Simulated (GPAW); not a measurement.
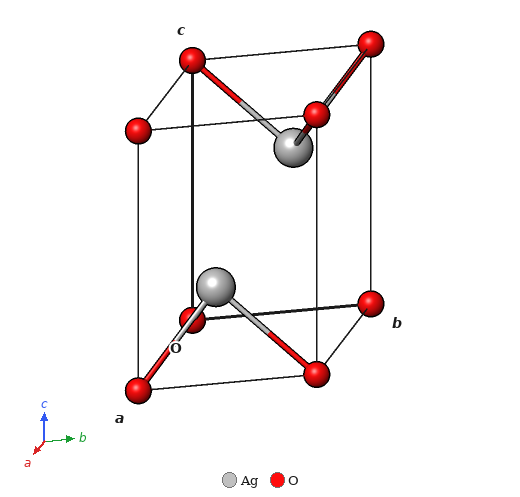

For Ag2O, a cell listed in the Materials Project, as set up for an electronic-structure calculation: one unit cell is drawn above. All values are computed from the atomic coordinates in the standard setting (tolerance 0.002 Å).

```yaml
crystal:
  lattice:
    - [3.21547, 0.00000, 0.00000]
    - [-1.60773, 2.78468, 0.00000]
    - [0.00000, 0.00000, 4.98855]
  atoms:
    - { symbol: Ag, position: [0.33333, 0.66667, 0.71262] }
    - { symbol: Ag, position: [0.66667, 0.33333, 0.28738] }
    - { symbol: O, position: [0.00000, 0.00000, 0.00000] }
```

Q: What is its point group?

A: -3m (D3d), order 12, trigonal system: one threefold axis, three twofold axes, three mirror planes, an inversion centre.

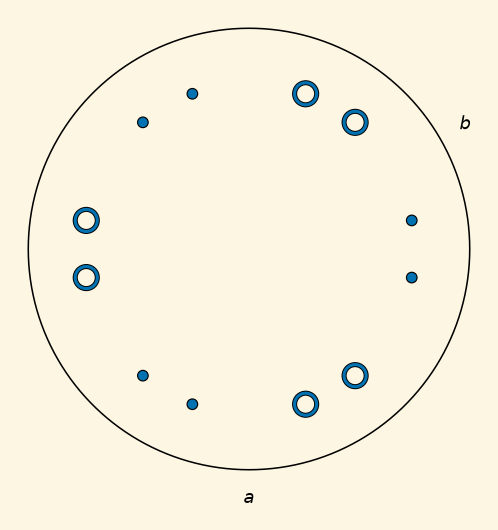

Stereographic projection: filled dots lie in the upper hemisphere, open rings in the lower. The poles are one general form. The c axis points at the viewer.

Q: What does this class allow?

A: Class -3m is centrosymmetric, so neither piezoelectric nor pyroelectric; it is not chiral. Its Laue class is -3m.

Time and hardware: a run of the PBE single point behind this (3 atoms in its input) took 92 s on one thread of Arm Neoverse V2. The host was shared, so the time is rough.
